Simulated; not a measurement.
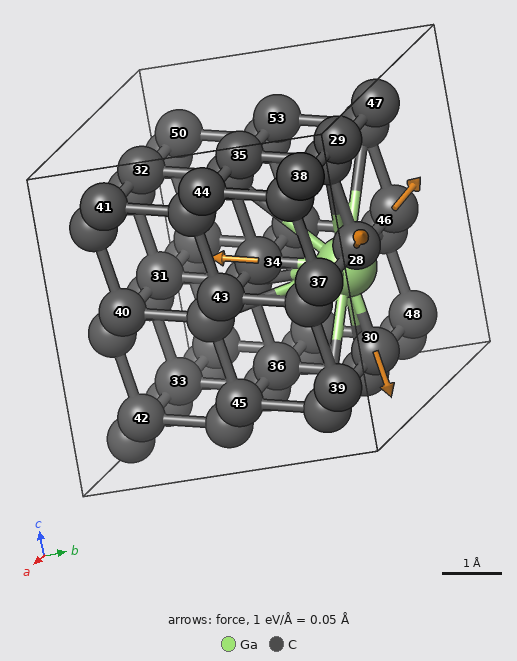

Starting geometry of a defect cell of composition GaC53 (cell charge −1) with the computed forces as orange arrows. A ball-and-stick model of the cell of the calculation (origin shifted), seen slightly off an axis.

Computed with an electronic-structure code, DFT, PBE, plane-wave PAW, default files, scalar-relativistic. (plane-wave cutoff 420 eV; k-point mesh 3 × 3 × 3; occupations fermi dirac; smearing width 0.01 eV; no spin polarisation; atoms relaxed in a fixed cell; force threshold 0.03 eV/Å; at most 40 steps)

What follows when this structure is relaxed?

It isn't relaxed: the largest force vector, on C atoms, is 17.30 eV/Å. The atoms end up moving mostly along the starting forces (cosine between the two patterns 0.98). After 4 accepted moves (5 points after the start) the energy has fallen by 7.022 eV per cell of the calculation. Largest force component: 10 eV/Å at the start, 0.0021 eV/Å at the end. 1 step only repeated the SCF at the same geometry. The largest moves, 0.22 Å, are those of C atoms. Ga stays in place. The cell stays as it was. Near-neighbour distances that change, for instance: C–Ga 1.544 → 1.765 Å, C–C 1.544 → 1.492 Å, C–Ga 2.522 → 2.552 Å, C–C 1.544 → 1.558 Å. Among the angles between lasting bonds that change: Ga–C–C 109.5° → 102.8°, C–C–C 109.5° → 103.3°, C–C–C 109.5° → 115.2°. The run took 2.3 min on 1 thread of Arm Neoverse V1 (shared host), peak memory 0.76 GiB.

Limits of the set-up: the periodic images lie only 7.6 Å apart, so the values are limited by the cell's size; the cell is charged, on a uniform background, and energies carry no finite-size correction.
